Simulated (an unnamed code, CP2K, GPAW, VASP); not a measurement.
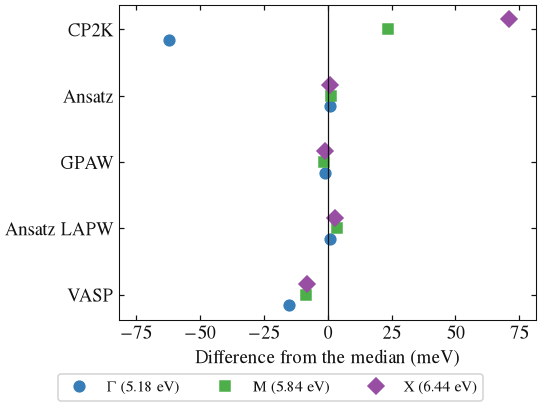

Lowest conduction level at each named k point, counted from the valence-band top at M, for CsCl-type CsBr, space group Pm-3m (No. 221), 2 atoms in the cell; cubic a = 4.326 Å. Five runs by four programs used r2SCAN (no spin polarisation, no spin-orbit coupling) on the same cell and 6×6×6 k mesh. The plot shows each result less the median of the plane-wave and all-electron runs, which the legend gives.

How well do the programs agree?

The plane-wave and all-electron programs (unnamed code, unnamed-code LAPW, VASP and GPAW) agree within 17 meV at these points. CP2K departs by up to +71 meV (at X).

| program | kind | valence electrons | Γ (eV) | M (eV) | X (eV) |
| --- | --- | --- | --- | --- | --- |
| VASP | plane waves | 16 | 5.167 | 5.832 | 6.427 |
| unnamed-code LAPW | all-electron | – | 5.183 | 5.844 | 6.438 |
| GPAW | plane waves | 16 | 5.181 | 5.839 | 6.434 |
| unnamed code | plane waves | 16 | 5.183 | 5.842 | 6.436 |
| CP2K | local basis | 16 | 5.120 | 5.864 | 6.506 |

Settings. VASP PAW PBE potentials, release 64 (Cs_sv, Br), 600 eV cutoff, Gaussian smearing of 0.05 eV (VASP 6.6.1). all-electron LAPW, Fermi-Dirac smearing of 0.05 eV (unnamed code). GPAW PAW data sets (gpaw-data 1.2.1), 600 eV cutoff, Fermi-Dirac smearing of 0.05 eV (GPAW 26.7.0). Unnamed-code PAW, 500 eV cutoff, Fermi-Dirac smearing of 0.05 eV (unnamed code). POTENTIAL_UZH Cs GTH-SCAN-q9, Br GTH-SCAN-q7; TZVP-MOLOPT-SCAN-GTH basis, Fermi-Dirac smearing of 0.01 eV (CP2K 2026.2).

Spin-orbit coupling is left out, which matters for Cs and Br. LDA, GGA and most meta-GGA functionals understate gaps. The unnamed code, VASP and GPAW: the PAW data sets were made with another functional. CP2K: the basis of atomic orbitals isn't converged, which shifts gaps and empty levels.

Wall time of the runs with 2 atoms in the input: r2SCAN single point in the unnamed code (2 runs), 8.3 to 9.6 s each on 1 to 2 threads. They ran on various Arm Neoverse and Intel Xeon processors. Each time covers all that its run computed. The hosts were shared, and the unnamed code was a development build.
